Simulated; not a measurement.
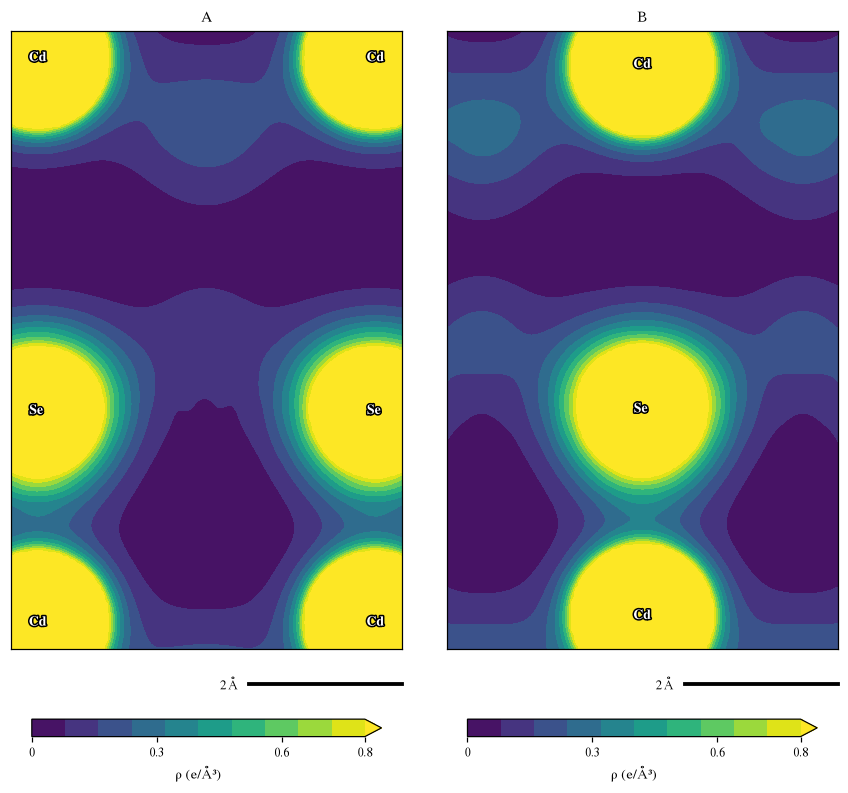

CdSe. The valence pseudo-density of two cells that differ in size and shape, on the (100) plane of each (indices in the axes of the calculation cell), at one length scale and on one colour scale: A has 31.0 Å³ an atom and B 27.3.

Space group P6₃mc.

These are results of DFT r2SCAN, scalar-relativistic, plane waves, PAW, not measurements.

In a PAW calculation such maps are meaningful between the atoms, not at the nuclei.

The larger cell:

```
CELL_PARAMETERS angstrom
4.40596 0.00000 0.00000
-2.20298 3.81568 0.00000
0.00000 0.00000 7.36596
ATOMIC_POSITIONS crystal
Cd 0.66667 0.33333 0.00000
Cd 0.33333 0.66667 0.50000
Se 0.66667 0.33333 0.37500
Se 0.33333 0.66667 0.87500
```

The smaller cell: a = 4.191 Å, b = 4.191 Å, c = 7.191 Å, α = 90.00°, β = 90.00°, γ = 120.00°.

> What does the compression do to the bonding and the properties?

From the larger cell to the smaller, one Cd–Se contact goes from 2.76 to 2.70 Å, and the density at its midpoint from 0.32 to 0.35 e/Å³; the pressure goes from −3.0 to 3.4 GPa; the Kohn–Sham gap goes from 0.91 eV to 1.1 eV.

Time and hardware: two timed runs behind this (r2SCAN single point; inputs of 4 atoms) took 22 s of wall time each, on one thread of Arm Neoverse V2. Launch command: `dft run input.yaml --threads 1 --pin off --max-ram 2560MiB --backend cpu --events-out ev --progress --plain --runs-dir out`. The hosts were shared, and the program was a development build.
